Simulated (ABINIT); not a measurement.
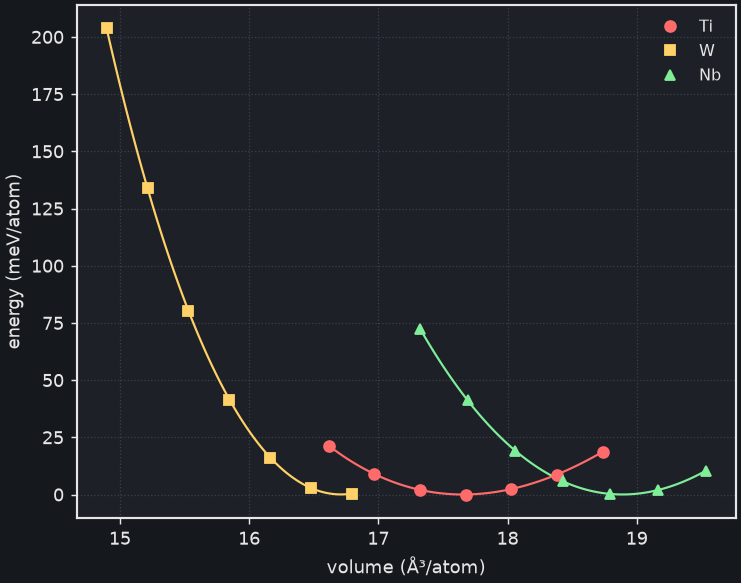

Plotted: energy against volume, with one curve for each element, for Nb, Ti and W (all in space group Im-3m (No. 229)).

Calculation (ABINIT 10.8.3): plane-wave DFT, no spin polarisation; energies at scaled volumes of the given cell, shape and fractions fixed, counted from the fit's minimum, third-order Birch-Murnaghan fit. Level: BLYP.

occupations Fermi–Dirac; smearing width 0.05 eV; potentials JTH PAW PBE v2.0.

Settings that differ: Ti: wave cutoff 408 eV, k mesh 11×11×11; W: wave cutoff 408 eV, k mesh 12×12×12; Nb: wave cutoff 435 eV, k mesh 11×11×11.

Order the curves by fitted equilibrium volume, smallest first.

W 16.711, Ti 17.655, Nb 18.889 Å³/atom.

Order the curves by fitted bulk modulus, smallest first.

Ti 100.4, Nb 158.0, W 271.8 GPa.

Limits of the calculation: pressures at fixed basis lie under the slope of the energies; the cutoff is too low for a sound stress, which is left out (W).

The computed values:

Ti:
```csv
volume (Å³/atom),energy (meV/atom)
16.62,21.39
16.97,8.94
17.32,2.18
17.68,-0.21
18.03,2.53
18.38,8.73
18.74,18.66
```

W:
```csv
volume (Å³/atom),energy (meV/atom)
14.90,204
15.21,134
15.53,80
15.85,42
16.16,16
16.48,3
16.80,0
```

Nb:
```csv
volume (Å³/atom),energy (meV/atom)
17.32,72.55
17.69,41.17
18.06,19.19
18.43,5.76
18.80,0.20
19.17,1.97
19.53,10.33
```

Time and hardware: 3 timed runs behind this (BLYP equation of state) took 39 to 42 s of wall time each, on one thread of Arm Neoverse V1. Launch command: `abinit run.abi > log 2>&1`. The hosts were shared with other jobs.
